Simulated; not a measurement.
# Calculations on Hf$_{2}$Si

Part 1: Relaxation

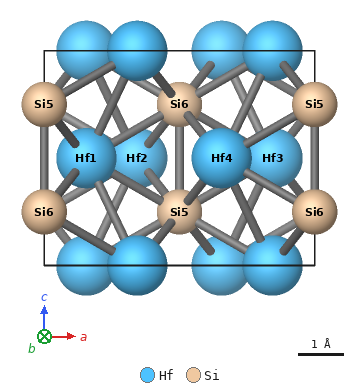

A crystal of Hf₂Si (set up in I4/mcm), before the relaxation. A ball-and-stick model of the conventional cell (2 times the calculation's cell), seen along the b axis. Lengths and directions refer to the drawn axes.

Case: relaxed at 50 GPa.

Method: DFT PBEsol, scalar-relativistic, plane waves, PAW.

Input
```yaml
crystal:
  lattice:
    - [-3.028777736, 3.028777736, 2.4038674756]
    - [3.028777736, -3.028777736, 2.4038674756]
    - [3.028777736, 3.028777736, -2.4038674756]
  atoms:
    - { symbol: Hf, position: [0.8440547673, 0.6559452327, 0.5] }
    - { symbol: Hf, position: [0.3440547673, 0.8440547673, 0.1881095346] }
    - { symbol: Hf, position: [0.1559452327, 0.3440547673, 0.5] }
    - { symbol: Hf, position: [0.6559452327, 0.1559452327, 0.8118904654] }
    - { symbol: Si, position: [0.75, 0.75, 0.0] }
    - { symbol: Si, position: [0.25, 0.25, 0.0] }
basis:
  ecutwfc: 420
kpoints:
  mp_grid: { grid: [10, 10, 10] }
hamiltonian:
  xc: pbesol
scf:
  occupations: { method: gaussian, width: 0.1 }
output:
  forces: true
  stress: true
  eigenvalues: true
relax:
  adjacent_minimum: "off"
  f_tol: 0.008
  max_steps: 50
  cell: { stress_tol: 0.08, p_target: 50.0 }
```

Run as
```bash
dft run input.yaml --threads 1 --pin off --max-ram 2560MiB --backend cpu --events-out ev --progress --plain --runs-dir out
```

Q: Where does the relaxation end?

A: The largest moves relative to the cell, 0.010 Å, are those of Hf1, Hf2, Hf3 and Hf4. Hf4 goes along [−1 −1 0]. Si stays in place. The volume changes by −1.2 %, with a = b 6.058 → 6.014 Å (−0.7 %), c 4.808 → 4.817 Å (+0.2 %). Near-neighbour distances that change, for instance: Hf1–Hf3 2.672 → 2.634 Å, Hf1–Hf2 3.236 → 3.218 Å, Hf1–Hf2 (another image) 3.057 → 3.045 Å, Hf1–Si5 2.585 → 2.574 Å. The space group stays I4/mcm (No. 140). The energy rises by 52.8 meV per atom in 3 accepted moves (5 points after the start). With the target pressure of 50 GPa, the enthalpy E + pV changes by −3.0 meV per atom. The largest force component goes from 0.13 to 0.00012 eV/Å. The pressure goes from 46.61 to 50.00 GPa. The line search rejected the trial step at point 1 of the run, counted from 0. At 1 point the geometry stayed and the basis and grid were re-selected for the new cell (energy shift of 0.1 meV per atom at most each time). The run took 3.2 min on 1 thread of AMD EPYC 7R43 64-Core Processor (Zen 3), on a shared host, peak memory 0.78 GiB.

Part 2: Relaxation

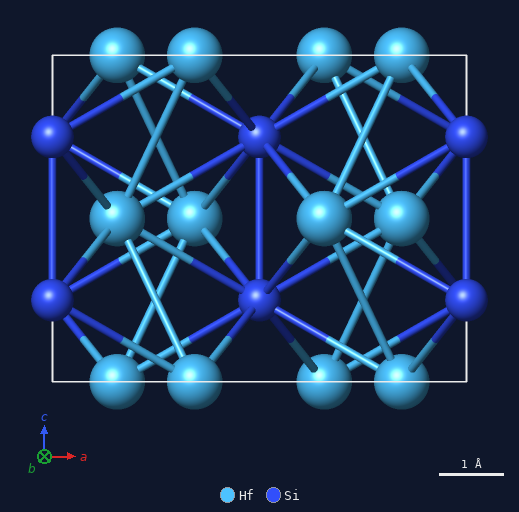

This is the input geometry for a relaxation of solid Hf₂Si (set up in I4/mcm). A ball-and-stick model of the conventional cell (2 times the calculation's cell), seen along the b axis. Lengths and directions refer to the drawn axes.

All numbers below come from an electronic-structure code, DFT PBEsol, scalar-relativistic, plane waves, PAW.

Input
```yaml
crystal:
  lattice:
    - [-3.275352224, 3.275352224, 2.582823393]
    - [3.275352224, -3.275352224, 2.582823393]
    - [3.275352224, 3.275352224, -2.582823393]
  atoms:
    - { symbol: Hf, position: [0.84351362, 0.65648638, 0.5] }
    - { symbol: Hf, position: [0.34351362, 0.84351362, 0.18702724] }
    - { symbol: Hf, position: [0.15648638, 0.34351362, 0.5] }
    - { symbol: Hf, position: [0.65648638, 0.15648638, 0.81297276] }
    - { symbol: Si, position: [0.75, 0.75, 0.0] }
    - { symbol: Si, position: [0.25, 0.25, 0.0] }
basis:
  ecutwfc: 420
kpoints:
  mp_grid: { grid: [10, 10, 10] }
hamiltonian:
  xc: pbesol
scf:
  occupations: { method: gaussian, width: 0.1 }
output:
  forces: true
  stress: true
  eigenvalues: true
relax:
  adjacent_minimum: "off"
  f_tol: 0.005
  max_steps: 80
  cell: { stress_tol: 0.05 }
```

Run as
```bash
dft run input.yaml --threads 1 --pin off --max-ram 2560MiB --backend cpu --events-out ev --progress --plain --runs-dir out
```

> What does the optimiser find from here?

No atom moves by more than 0.005 Å relative to the cell. Cell: a = b 6.551 → 6.511 Å (−0.6 %), c 5.166 → 5.143 Å (−0.4 %). Volume −1.6 %. Some distances before and after: Hf1–Hf2 3.497 → 3.474 Å, Hf1–Hf3 3.110 → 3.092 Å, Hf1–Si5 2.790 → 2.773 Å, Hf1–Hf2 (another image) 3.298 → 3.283 Å. The space group stays I4/mcm (No. 140). Over 3 accepted moves (5 points after the start) the energy falls by 2.4 meV per atom. Largest force component: 0.031 eV/Å at the start, under 0.0001 eV/Å at the end. The pressure goes from −2.40 to 0.00 GPa. The line search rejected the trial step at point 1 of the run, counted from 0. At 1 point the geometry stayed and the basis and grid were re-selected for the new cell (energy shift of 0.1 meV per atom at most each time). The run took 3.2 min on 1 thread of AMD EPYC 7R43 64-Core Processor (Zen 3), with other jobs on the host, peak memory 0.85 GiB.

History of the run:

```json
{"step": "0", "E − E(0), meV/atom": "0.00", "largest force component, eV/Å": "0.0310", "pressure, GPa": "-2.40", "volume, Å³/atom": "18.472", "note": ""}
{"step": "1", "E − E(0), meV/atom": "5.18", "largest force component, eV/Å": "0.0318", "pressure, GPa": "4.65", "volume, Å³/atom": "17.636", "note": "rejected"}
{"step": "2", "E − E(0), meV/atom": "-2.42", "largest force component, eV/Å": "0.0145", "pressure, GPa": "-0.10", "volume, Å³/atom": "18.181", "note": ""}
{"step": "3", "E − E(0), meV/atom": "-2.43", "largest force component, eV/Å": "0.0102", "pressure, GPa": "0.02", "volume, Å³/atom": "18.165", "note": ""}
{"step": "4", "E − E(0), meV/atom": "-2.44", "largest force component, eV/Å": "0.0001", "pressure, GPa": "0.00", "volume, Å³/atom": "18.168", "note": ""}
{"step": "5", "E − E(0), meV/atom": "-2.36", "largest force component, eV/Å": "0.0000", "pressure, GPa": "0.00", "volume, Å³/atom": "18.168", "note": "same geometry, new basis"}
```

Part 3: Series

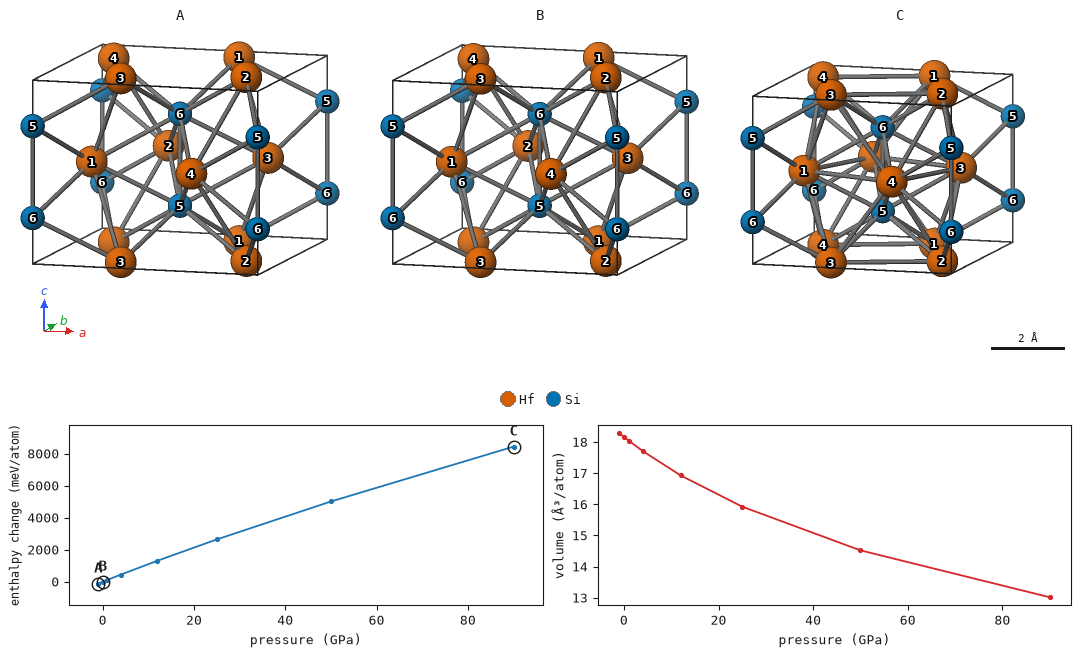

Members of a series of calculations on solid Hf2Si (set up in I4/mcm), marked on the first curve. The picture is a ball-and-stick view of the conventional cell (2 times the calculation's cell), seen slightly off an axis. Lengths and directions refer to the drawn axes.

Theory: DFT PBEsol, scalar-relativistic, plane waves, PAW. (plane-wave cutoff 420 eV; k-point mesh 10 × 10 × 10; occupations gaussian; smearing width 0.1 eV; no spin polarisation)

Q: How does the crystal respond to pressure?

A: The structure is relaxed at several pressures. A (pressure −1.0 GPa): enthalpy change −114 meV/atom, volume 18.29 Å³ per atom. B (pressure 0.0 GPa): enthalpy change 0.0 meV/atom, volume 18.17 Å³ per atom. C (pressure 90.0 GPa): enthalpy change 8436 meV/atom, volume 13.02 Å³ per atom. The rest compares A with C. The volume changes by −28.8 %, with a = b 6.526 → 5.762 Å (−11.7 %), c 5.155 → 4.705 Å (−8.7 %). Among the bonded contacts that change: Hf–Hf 2.894 → 2.491 Å, Hf–Hf 3.482 → 3.091 Å, Hf–Hf 3.291 → 2.939 Å.
